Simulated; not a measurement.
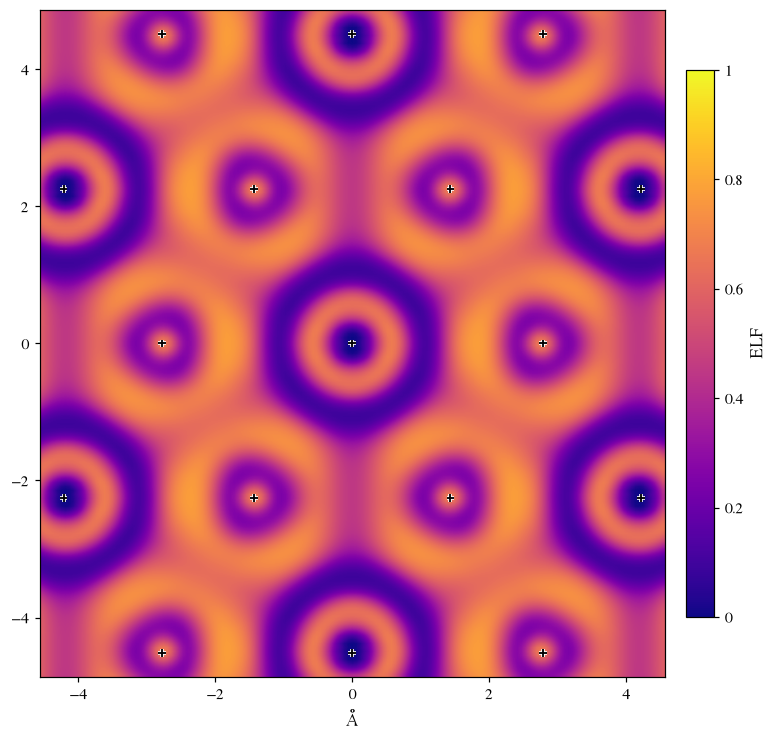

The electron localisation function on a plane through atoms (crosses mark nuclei in the plane).

All numbers below come from Kohn-Sham DFT of a periodic cell, r2SCAN, built-in PAW.

Candidates:
A. TiSi2, a = 2.95 Å, b = 3.42 Å, c = 8.42 Å, α = 90.00°, β = 90.00°, γ = 90.00°. Space group Immm; a structure from a database of computed crystals, not necessarily the ambient phase; computed pressure about −2 GPa in this cell.
B. MnSe, a = 5.58 Å, b = 5.58 Å, c = 5.58 Å, α = 90.00°, β = 90.00°, γ = 90.00°. Space group Fm-3m; a structure from a database of computed crystals, not necessarily the ambient phase; computed pressure about −4 GPa in this cell; spin-polarised.
C. CoSi2, a = 5.46 Å, b = 5.46 Å, c = 5.46 Å, α = 90.00°, β = 90.00°, γ = 90.00°. Space group Fm-3m; computed pressure about −13 GPa in this cell; the program warned that a starting moment wasn't kept; spin-polarised, but the moments vanished.

Question: Which candidate gave the map?

Answer: Candidate A: TiSi2 on the (110) plane of the conventional cell, which holds Ti and Si. Ti–Si (2.67 Å): the ELF peaks at about 0.75 in the valence shell of Si, 0.9 Å from its nucleus, and is about 0.40 at the midpoint. Ti–Si (2.78 Å): the ELF peaks at about 0.75 in the valence shell of Si, 0.9 Å from its nucleus, and is about 0.45 at the midpoint.

Wall times: r2SCAN single point (2 runs, 2 to 3 atoms), 8.7 to 12 s each on 1 to 2 threads; r2SCAN band structure (3 atoms), 23 s on 2 threads. They ran on various AMD EPYC, Arm Neoverse and Intel Xeon processors. Each time covers all that its run computed. The hosts were shared, so the times are rough. The program was a development build.
